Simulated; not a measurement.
## A series of single points on TiAl

System: TiAl (2 atoms in the cell).
Method: DFT LDA, scalar-relativistic, plane waves, PAW, no spin polarisation.

The 6 runs differ only in the geometry, by a shift of atoms along one path in a fixed cell. The shift s is measured from run 4: Al2 moves along the Cartesian direction (0.00, −1.00, 0.00), and Ti1 with it in fixed proportion. The structure derives from a Materials Project entry.

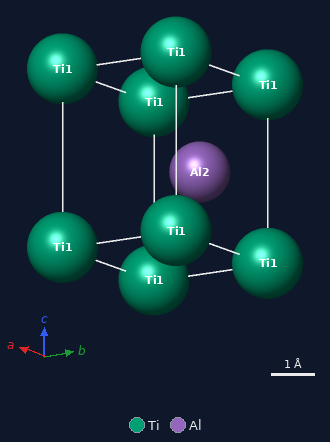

Figure 1. The structure of run 4 (spheres-only view of the cell of the calculation, seen at an oblique angle; atoms are numbered from 1 in the order of the input).

## Input of run 4
```yaml
crystal:
  lattice:
    - [2.8119099887, 0.0, 0.0]
    - [-1.4059549943, 2.4351854834, 0.0]
    - [0.0, 0.0, 4.5908878731]
  atoms:
    - { symbol: Ti, position: [0.0252957299, 0.0185177595, 0.0] }
    - { symbol: Al, position: [0.288457067, 0.6338149597, 0.5] }
basis:
  ecutwfc: 520.0
kpoints:
  mp_grid: { grid: [18, 18, 10] }
hamiltonian:
  xc: lda
scf:
  occupations: { method: gaussian, width: 0.15 }
output:
  forces: true
  stress: true
  eigenvalues: true
```

Command:
```bash
dft run input.yaml --threads 1 --pin off --max-ram 2048MiB --backend cpu --events-out ev --progress --plain --runs-dir out
```

Lattice vectors (Å) and fractional positions of run 4:
```
   2.811910    0.000000    0.000000
  -1.405955    2.435185    0.000000
   0.000000    0.000000    4.590888
Ti  0.025296  0.018518  0.000000
Al  0.288457  0.633815  0.500000
```

Run 5 differs from it as follows:
```diff
-    - { symbol: Ti, position: [0.0252957299, 0.0185177595, 0.0] }
-    - { symbol: Al, position: [0.288457067, 0.6338149597, 0.5] }
+    - { symbol: Ti, position: [0.0345546097, 0.0370355191, 0.0] }
+    - { symbol: Al, position: [0.2720312135, 0.6009632527, 0.5] }
```

## Results, with one run withheld

| run | shift s of Al2 (Å) | free energy per atom, from the lowest run given (meV) | pressure (GPa) | force along the path (eV/Å) |
| --- | --- | --- | --- | --- |
| 1 | −0.3200 | 56.45 | 1.15 | 0.655 |
| 2 | −0.2400 | 30.76 | 0.70 | 0.606 |
| 3 | −0.0800 | 0.00 | 0.17 | 0.065 |
| 4 | 0.0000 | 6.52 | 0.28 | −0.410 |
| 5 | 0.0800 | ? | ? | ? |
| 6 | 0.1600 | 85.72 | 1.61 | −1.599 |

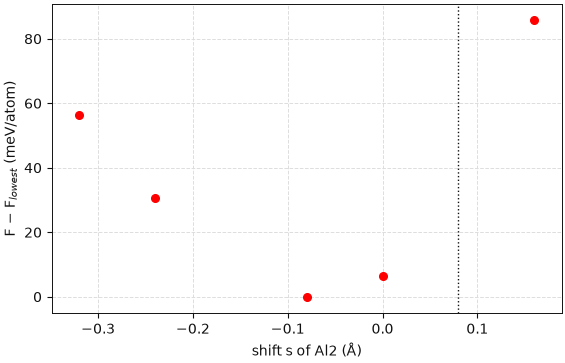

Figure 2. Free energy per atom of the runs given; the dotted line marks run 5.

Fit the runs given and predict run 5.

A cubic polynomial in the coordinate, fitted to the 5 runs given, misses them by at most 0.33 meV per atom. With x = s + 0.0960, it reads F = 1.1951 − 72.79 x + 1149.7 x² + 1659.7 x³ (meV per atom). At run 5 it gives 33.05 meV per atom, and the run itself gives 34.13. The slope of the fit gives a force −dF/ds of −0.972 eV/Å along the path (summed over the atoms that move), and the printed forces give −0.982 eV/Å. The fit has its minimum at s = −0.0663 Å.

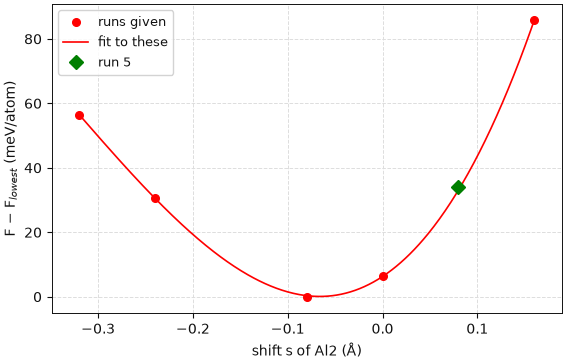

Figure 3. The fit and the withheld run.

## Output, shortened to warnings, some set-up lines, iterations and results (run 5)
```
Basis set: ecut = 520 eV, 833 PW (Γ)
Symmetry: 2 space group operations
k-points: 984 of 3240 (time reversal used)
Initial density: superposition of atomic densities (neutral atoms: chi_scale 0, normalization atom), corrected by the library's trained network
[...]
SCF iter   1: F=—  HF=-2963.624505 eV  |F-HF|=—  |Δ(HF+E_count)|=         —  Δρ=8.27e-3  dr2=2.62e-2  ethr=1.77e-3  ⟨swp⟩=5.0  Hψ=59732  notcnv=0
SCF iter   2: F=—  HF=-2963.621550 eV  |F-HF|=—  |Δ(HF+E_count)|=   2.96e-3  Δρ=5.15e-3  dr2=1.31e-2  ethr=1.75e-4  ⟨swp⟩=1.0  Hψ=19680  notcnv=0
SCF iter   3: F=—  HF=-2963.619251 eV  |F-HF|=—  |Δ(HF+E_count)|=   2.30e-3  Δρ=9.81e-4  dr2=5.93e-4  ethr=8.72e-5  ⟨swp⟩=2.0  Hψ=14024  notcnv=0
SCF iter   4: F=—  HF=-2963.619093 eV  |F-HF|=—  |Δ(HF+E_count)|=   1.58e-4  Δρ=2.46e-4  dr2=1.56e-5  ethr=3.95e-6  ⟨swp⟩=2.3  Hψ=16050  notcnv=0
SCF iter   5: F=—  HF=-2963.619090 eV  |F-HF|=—  |Δ(HF+E_count)|=   2.21e-6  Δρ=4.19e-5  dr2=3.71e-7  ethr=1.04e-7  ⟨swp⟩=2.4  Hψ=18830  notcnv=0
SCF iter   6: F=-2963.619090 eV  HF=-2963.619090 eV  |F-HF|=8.42e-10  |Δ(HF+E_count)|=   5.52e-9  Δρ=5.29e-6  dr2=5.30e-9  ethr=6.67e-10  ⟨swp⟩=5.2  Hψ=47084  notcnv=0
SCF 1 converged in 6 iterations: F = -2963.619090 eV  dr2 = 5.30e-9
SCF converged after 6 iterations
Free energy (F): -2963.619090 eV
Harris-Foulkes:  -2963.619090 eV  (|F-HF|=8.42e-10)
Internal energy: -2963.592589 eV  (E = F + TS)
E sigma→0 (E₀):  -2963.605840 eV
Entropy (-TS):   -0.026502 eV (-13.251 meV/atom)
Fermi energy:    10.958242 eV
--- Per-component energies (eV) ---
  E_band       = -158.802539
  E_kinetic    = 297.852840
  E_local      = -1136.120646  (includes V_loc(G=0)·N_el)
  E_nonlocal   = 23.621964
  E_hartree    = 492.155475
  E_xc         = -136.972583
  E_vxc        = -152.175621  (∫ρ·V_xc dr)
  E_paw        = -1442.802328  (= ΣΔE_a)
  E_vpaw       = -176.292523  (= ΣTr[D̂ρ^β])
  E_aug_tail   = 0.000056  (compensation charges beyond the density's cutoff)
  E_ewald      = -1061.709032
  E_core_change = 0.381667  (= ΣΔE_core)
  E_smearing   = -0.026502  (= −TS)
  E_closure    = -0.000000  (closes the sum)
  Σ components = -2963.619090   (vs F -2963.619090, Δ=0.00e0)
--- Forces (eV/Å), atoms counted from 1 ---
  atom   1  Ti    -0.09185671    -0.62824776     0.00000000
  atom   2  Al     0.09186152     0.62827433     0.00000000
  max |Σ_I F_I| component: 2.66e-5 eV/Å
--- Stress (GPa, compression-positive) ---
       -3.835949      -2.381651       0.000000
       -2.381651       3.739690       0.000000
        0.000000       0.000000       2.352808
  P = ⅓ Tr σ = 0.7522 GPa (7.522 kbar)
```

Run times: 6 timed runs behind this (LDA single point; inputs of 2 atoms) took 18 to 20 s of wall time each (median 19 s), on one thread of Intel Xeon 6975P-C (Granite Rapids). The hosts were shared with other jobs. The program was a development build.
